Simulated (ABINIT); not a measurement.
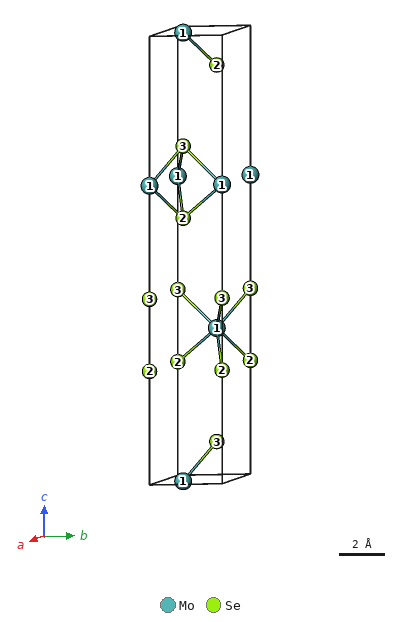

The structure (ball-and-stick view of the cell 3 times as large as that of the calculation, set on its symmetry axes, seen slightly off an axis; atoms are numbered from 1 in the order of the input).

Band-structure run of MoSe$_{2}$ (part 1 of 3)

The run: band-structure run of MoSe$_{2}$ (R3m, 3 atoms in the cell). Method and program: Kohn-Sham DFT of a periodic cell, PBEsol, JTH PAW PBE v2.0, no spin polarisation (ABINIT 10.8.3).

The structure derives from a Materials Project entry.

What the program printed
```
.Version 10.8.3 of ABINIT
 DATASET    1 : space group R3 m (#160); Bravais hR (rhombohedral)
================================================================================
 Values of the parameters that define the memory need for DATASET  1.
     intxc =       0    ionmov =       0      iscf =      17    lmnmax =      18
     lnmax =       6     mgfft =      48  mpssoang =       3    mqgrid =    3001
     natom =       3  nloc_mem =       2    nspden =       1   nspinor =       1
    nsppol =       1      nsym =       6    n1xccc =       1    ntypat =       2
    occopt =       3   xclevel =       2
       mpw =        1270          nfft =      110592          nkpt =          85
 PAW method is used; the additional fine FFT grid is defined by:
   mgfftf=        72    nfftf =    373248
================================================================================
================================================================================

 DATASET    2 : space group R3 m (#160); Bravais hR (rhombohedral)
================================================================================
 Values of the parameters that define the memory need for DATASET  2.
     intxc =       0    ionmov =       0      iscf =      -2    lmnmax =      18
     lnmax =       6     mgfft =      48  mpssoang =       3    mqgrid =    3001
     natom =       3  nloc_mem =       2    nspden =       1   nspinor =       1
    nsppol =       1      nsym =       6    n1xccc =       1    ntypat =       2
    occopt =       3   xclevel =       2
       mpw =        1243          nfft =      110592          nkpt =          14
 PAW method is used; the additional fine FFT grid is defined by:
   mgfftf=        72    nfftf =    373248
================================================================================
================================================================================

--------------------------------------------------------------------------------
------------- Echo of variables that govern the present computation ------------
--------------------------------------------------------------------------------
 -outvars: echo values of preprocessed input variables --------
            acell      1.0000000000E+00  1.0000000000E+00  1.0000000000E+00 Bohr
              amu      9.59400000E+01  7.89600000E+01
             ecut      1.50000000E+01 Hartree
           getden1          0
           getden2          1
             iscf1         17
             iscf2         -2
                       outvar_i_n : Printing only first  50 k-points.
              ixc     -116133
           jdtset        1    2
                       outvar_i_n : Printing only first  50 k-points.
           kptopt1          1
           kptopt2         -2
         kptrlatt        9    0    0      0    9    0      0    0    9
          kptrlen1     5.64673454E+01
          kptrlen2     3.00000000E+01
            natom           3
            nband1         17
            nband2         23
           nbdbuf1          0
           nbdbuf2          4
           ndtset           2
           ndivsm1          0
           ndivsm2          5
            ngfft          48      48      48
          ngfftdg          72      72      72
             nkpt1         85
             nkpt2         14
            nstep         100
             nsym           6
           ntypat           2
                       prtocc : prtvol=0, do not print more k-points.
           occopt           3
        pawecutdg      3.00000000E+01 Hartree
         pawxcdev           0
        prtebands           0
           prteig1          0
           prteig2          1
            prtwf           0
            rprim      3.1370747462E+00  1.8111909492E+00  1.2963117541E+01
                      -3.1370747462E+00  1.8111909492E+00  1.2963117541E+01
                       0.0000000000E+00 -3.6223818984E+00  1.2963117541E+01
           shiftk1     0.00000000E+00  0.00000000E+00  0.00000000E+00
           shiftk2     5.00000000E-01  5.00000000E-01  5.00000000E-01
          spgroup         160
           tolvrs1     1.00000000E-09
           tolvrs2     0.00000000E+00
           tolwfr1     0.00000000E+00
           tolwfr2     1.00000000E-11
           tsmear      1.83746611E-03 Hartree
            typat      1  2  2
           useylm           1
                       outvars : Printing only first  50 k-points.
           xangst      2.7317756135E-16 -4.2070266370E-17  1.3721492678E+01
                      -1.2546551891E-17  1.5486554397E-17  5.2078630437E+00
                      -8.9175279604E-18 -1.3568598143E-16  8.5166564462E+00
            xcart      5.1623077469E-16 -7.9501281483E-17  2.5929863200E+01
                      -2.3709546898E-17  2.9265346444E-17  9.8414348538E+00
                      -1.6851685565E-17 -2.5640934402E-16  1.6094148192E+01
             xred      6.6675996000E-01  6.6675996000E-01  6.6675996000E-01
                       2.5306245000E-01  2.5306245000E-01  2.5306245000E-01
                       4.1384459000E-01  4.1384459000E-01  4.1384459000E-01
            znucl       42.00000   34.00000

================================================================================

 chkinp: Checking input parameters for consistency, jdtset=   1.

 chkinp: Checking input parameters for consistency, jdtset=   2.

================================================================================
== DATASET  1 ==================================================================

--- !DatasetInfo
iteration_state: {dtset: 1, }
dimensions: {natom: 3, nkpt: 85, mband: 17, nsppol: 1, nspinor: 1, nspden: 1, mpw: 1270, }
cutoff_energies: {ecut:  15.0, pawecutdg:  30.0, }
electrons: {nelect:   2.60000000E+01, charge:   0.00000000E+00, occopt:   3.00000000E+00, tsmear:   1.83746611E-03, }
meta: {optdriver: 0, ionmov: 0, optcell: 0, iscf: 17, paral_kgb: 0, }
...

 Real(R)+Recip(G) space primitive vectors, cartesian coordinates (Bohr,Bohr^-1):
 R(1)=  3.1370747  1.8111909 12.9631175  G(1)=  0.1593842  0.0920205  0.0257140
 R(2)= -3.1370747  1.8111909 12.9631175  G(2)= -0.1593842  0.0920205  0.0257140
 R(3)=  0.0000000 -3.6223819 12.9631175  G(3)=  0.0000000 -0.1840410  0.0257140
 Unit cell volume ucvol=  4.4192627E+02 bohr^3
 Angles (23,13,12)=  2.69559218E+01  2.69559218E+01  2.69559218E+01 degrees

 Coarse grid specifications (used for wave-functions):

 getcut: wavevector=  0.0000  0.0000  0.0000  ngfft=  48  48  48
         ecut(hartree)=     15.000   => boxcut(ratio)=   2.04729

 Fine grid specifications (used for densities):

 getcut: wavevector=  0.0000  0.0000  0.0000  ngfft=  72  72  72
         ecut(hartree)=     30.000   => boxcut(ratio)=   2.16960

--- Pseudopotential description ------------------------------------------------
- pspini: atom type   1  psp file is ./Mo.GGA_PBE-JTH.xml
 Pseudopotential format is: paw10
 basis_size (lnmax)=  6 (lmn_size= 18), orbitals=   0   0   1   1   2   2
 Spheres core radius: rc_sph= 2.20740211
 Shapefunction is SIN type: shapef(r)=[sin(pi*r/rshp)/(pi*r/rshp)]**2
 Radius for shape functions =  1.91008465
 Compensation charge density is not taken into account in XC energy/potential

- pspini: atom type   2  psp file is ./Se.GGA_PBE-JTH.xml
 Pseudopotential format is: paw10
 basis_size (lnmax)=  4 (lmn_size=  8), orbitals=   0   0   1   1
 Spheres core radius: rc_sph= 2.21132333
 Shapefunction is BESSEL type: shapef(r,l)=aa(1,l)*jl(q(1,l)*r)+aa(2,l)*jl(q(2,l)*r)
 Radius for shape functions =  2.00656599
 Compensation charge density is not taken into account in XC energy/potential

   2.34250664E+03                                ecore*ucvol(ha*bohr**3)
--------------------------------------------------------------------------------

================================================================================

--- !BeginCycle
iteration_state: {dtset: 1, }
solver: {iscf: 17, nstep: 100, nline: 4, wfoptalg: 10, }
tolerances: {tolvrs: 1.00E-09, }
...

     iter   Etot(hartree)      deltaE(h)  residm     nres2
 ETOT  1  -87.840231269656    -8.784E+01 9.273E-01 3.991E+01
 ETOT  2  -88.102388374749    -2.622E-01 3.268E-02 2.097E+01
 ETOT  3  -88.084120574963     1.827E-02 5.092E-03 2.506E+00
 ETOT  4  -88.083179850278     9.407E-04 7.464E-04 1.847E-01
 ETOT  5  -88.082962006159     2.178E-04 5.127E-05 4.392E-02
 ETOT  6  -88.082894218877     6.779E-05 2.952E-05 7.270E-03
 ETOT  7  -88.082891658964     2.560E-06 1.374E-06 1.269E-03
 ETOT  8  -88.082893687694    -2.029E-06 7.009E-07 1.121E-04
 ETOT  9  -88.082894225966    -5.383E-07 4.344E-08 2.107E-05
 ETOT 10  -88.082894238856    -1.289E-08 3.273E-08 1.369E-06
 ETOT 11  -88.082894242025    -3.169E-09 2.281E-09 9.205E-08
 ETOT 12  -88.082894242622    -5.970E-10 1.646E-09 1.789E-08
 ETOT 13  -88.082894242691    -6.872E-11 1.012E-10 2.857E-09
 ETOT 14  -88.082894242692    -9.948E-13 7.902E-11 5.150E-10

 At SCF step   14       nres2   =  5.15E-10 < tolvrs=  1.00E-09 =>converged.

 Cartesian components of stress tensor (hartree/bohr^3)
  sigma(1 1)=  1.08590869E-04  sigma(3 2)=  0.00000000E+00
  sigma(2 2)=  1.08590869E-04  sigma(3 1)=  0.00000000E+00
  sigma(3 3)=  4.35257886E-05  sigma(2 1)=  0.00000000E+00

--- !ResultsGS
iteration_state: {dtset: 1, }
comment   : Summary of ground state results
lattice_vectors:
- [  3.1370747,   1.8111909,  12.9631175, ]
- [ -3.1370747,   1.8111909,  12.9631175, ]
- [  0.0000000,  -3.6223819,  12.9631175, ]
lattice_lengths: [  13.45972,   13.45972,   13.45972, ]
lattice_angles: [ 26.956,  26.956,  26.956, ] # degrees, (23, 13, 12)
lattice_volume:   4.4192627E+02
convergence: {deltae: -9.948E-13, res2:  5.150E-10, residm:  7.902E-11, diffor: null, }
etotal    :  -8.80828942E+01
entropy   :   0.00000000E+00
fermie    :   1.48105639E-01
cartesian_stress_tensor: # hartree/bohr^3
- [  1.08590869E-04,   0.00000000E+00,   0.00000000E+00, ]
- [  0.00000000E+00,   1.08590869E-04,   0.00000000E+00, ]
- [  0.00000000E+00,   0.00000000E+00,   4.35257886E-05, ]
pressure_GPa:  -2.5568E+00
xred      :
- [  6.6676E-01,   6.6676E-01,   6.6676E-01, Mo]
- [  2.5306E-01,   2.5306E-01,   2.5306E-01, Se]
- [  4.1384E-01,   4.1384E-01,   4.1384E-01, Se]
cartesian_forces: # hartree/bohr
- [ -4.08253483E-20,  -1.98193474E-19,   4.15823148E-04, ]
- [  1.78384367E-19,  -2.89156421E-19,   1.21219974E-03, ]
- [ -1.37559019E-19,   4.87349895E-19,  -1.62802289E-03, ]
force_length_stats: {min:   4.15823148E-04, max:   1.62802289E-03, mean:   1.08534860E-03, }
...

 Integrated electronic density in atomic spheres:
 ------------------------------------------------
 Atom  Sphere_radius  Integrated_density
    1        2.20740         11.24741733
    2        2.21132          3.97786331
    3        2.21132          3.98104058

================================================================================

 ----iterations are completed or convergence reached----

 Mean square residual over all n,k,spin=   23.185E-14; max=  79.021E-12
 reduced coordinates (array xred) for    3 atoms
       0.666759960000      0.666759960000      0.666759960000
       0.253062450000      0.253062450000      0.253062450000
       0.413844590000      0.413844590000      0.413844590000
 rms dE/dt=  1.5507E-02; max dE/dt=  2.0969E-02; dE/dt below (all hartree)
    1      -0.005525341223     -0.005525341223     -0.005525341223
    2      -0.015848864653     -0.015848864653     -0.015848864653
    3       0.020969275235      0.020969275235      0.020969275235

 cartesian coordinates (angstrom) at end:
    1      0.00000000000000    -0.00000000000000    13.72149267771873
    2     -0.00000000000000     0.00000000000000     5.20786304366651
    3     -0.00000000000000    -0.00000000000000     8.51665644619468

 cartesian forces (hartree/bohr) at end:
    1     -0.00000000000000    -0.00000000000000     0.00041582314791
    2      0.00000000000000    -0.00000000000000     0.00121219974462
    3     -0.00000000000000     0.00000000000000    -0.00162802289253
 frms,max,avg= 6.9063543E-04 1.6280229E-03   0.000E+00  0.000E+00  1.041E-05 h/b

 cartesian forces (eV/Angstrom) at end:
    1     -0.00000000000000    -0.00000000000000     0.02138248598475
    2      0.00000000000000    -0.00000000000000     0.06233381710471
    3     -0.00000000000000     0.00000000000000    -0.08371630308946
 frms,max,avg= 3.5513902E-02 8.3716303E-02   0.000E+00  0.000E+00  5.354E-04 e/A
 length scales=  1.000000000000  1.000000000000  1.000000000000 bohr
              =  0.529177210544  0.529177210544  0.529177210544 angstroms
 Fermi (or HOMO) energy (hartree) =   0.14811   Average Vxc (hartree)=  -0.38312
 Eigenvalues (hartree) for nkpt=  85  k points:
 kpt#   1, nband= 17, wtk=  0.00137, kpt=  0.0000  0.0000  0.0000 (reduced coord)
  -2.11297   -1.16357   -1.15753   -1.15753   -0.40512   -0.36088   -0.09284    0.03908
   0.03908    0.07547    0.07547    0.08918    0.09902    0.22321    0.22321    0.23533
   0.23533
      occupation numbers for kpt#   1
   2.00000    2.00000    2.00000    2.00000    2.00000    2.00000    2.00000    2.00000
   2.00000    2.00000    2.00000    2.00000    2.00000    0.00000    0.00000    0.00000
   0.00000
 prteigrs : prtvol=0 or 1, do not print more k-points.

--- !EnergyTerms
iteration_state     : {dtset: 1, }
comment             : Components of total free energy in Hartree
kinetic             :  1.64964374424715E+01
hartree             :  3.32084298255891E+01
xc                  : -1.63740509530193E+01
Ewald energy        : -5.23287738336114E+01
psp_core            :  5.30067302631042E+00
local_psp           : -8.95546150317343E+01
PAW spherical_terms :  1.51690047482051E+01
internal            : -8.80828947757888E+01
'-kT*entropy'       : -1.23229728060288E-08
total_energy        : -8.80828947881118E+01
total_energy_eV     : -2.39685767174342E+03
...

--- !EnergyTermsDC
iteration_state     : {dtset: 1, }
comment             : '"Double-counting" decomposition of free energy'
band_energy         : -1.23213779538589E+01
Ewald energy        : -5.23287738336114E+01
psp_core            :  5.30067302631042E+00
xc_dc               : -3.73396500459282E+01
PAW spherical_terms :  8.60623457671938E+00
internal            : -8.80828942303687E+01
'-kT*entropy'       : -1.23229728060288E-08
total_energy_dc     : -8.80828942426917E+01
total_energy_dc_eV  : -2.39685765690178E+03
...

--- !EnergyTermsWithPAWCore
iteration_state     : {dtset: 1, }
comment             : 'Components of total free energy, including PAW core contributions'
Total energy        : -8.90384227816850E+03
Total energy DC     : -8.90384227762309E+03
Total energy (eV)   : -2.42285891304539E+05
Total energy DC (eV): -2.42285891289697E+05
...

 Cartesian components of stress tensor (hartree/bohr^3)
  sigma(1 1)=  1.08590869E-04  sigma(3 2)=  0.00000000E+00
  sigma(2 2)=  1.08590869E-04  sigma(3 1)=  0.00000000E+00
  sigma(3 3)=  4.35257886E-05  sigma(2 1)=  0.00000000E+00

-Cartesian components of stress tensor (GPa)         [Pressure= -2.5568E+00 GPa]
- sigma(1 1)=  3.19485368E+00  sigma(3 2)=  0.00000000E+00
- sigma(2 2)=  3.19485367E+00  sigma(3 1)=  0.00000000E+00
- sigma(3 3)=  1.28057291E+00  sigma(2 1)=  0.00000000E+00

================================================================================
== DATASET  2 ==================================================================

--- !DatasetInfo
iteration_state: {dtset: 2, }
dimensions: {natom: 3, nkpt: 14, mband: 23, nsppol: 1, nspinor: 1, nspden: 1, mpw: 1243, }
cutoff_energies: {ecut:  15.0, pawecutdg:  30.0, }
electrons: {nelect:   2.60000000E+01, charge:   0.00000000E+00, occopt:   3.00000000E+00, tsmear:   1.83746611E-03, }
meta: {optdriver: 0, ionmov: 0, optcell: 0, iscf: -2, paral_kgb: 0, }
...

 mkfilename : getden/=0, take file _DEN from output of DATASET   1.

 Real(R)+Recip(G) space primitive vectors, cartesian coordinates (Bohr,Bohr^-1):
 R(1)=  3.1370747  1.8111909 12.9631175  G(1)=  0.1593842  0.0920205  0.0257140
 R(2)= -3.1370747  1.8111909 12.9631175  G(2)= -0.1593842  0.0920205  0.0257140
 R(3)=  0.0000000 -3.6223819 12.9631175  G(3)=  0.0000000 -0.1840410  0.0257140
 Unit cell volume ucvol=  4.4192627E+02 bohr^3
 Angles (23,13,12)=  2.69559218E+01  2.69559218E+01  2.69559218E+01 degrees

 Coarse grid specifications (used for wave-functions):

 getcut: wavevector=  0.0000  0.0000  0.0000  ngfft=  48  48  48
         ecut(hartree)=     15.000   => boxcut(ratio)=   2.04729

 Fine grid specifications (used for densities):

 getcut: wavevector=  0.0000  0.0000  0.0000  ngfft=  72  72  72
         ecut(hartree)=     30.000   => boxcut(ratio)=   2.16960
--------------------------------------------------------------------------------
```

Command: `abinit run.abi > log 2>&1`.
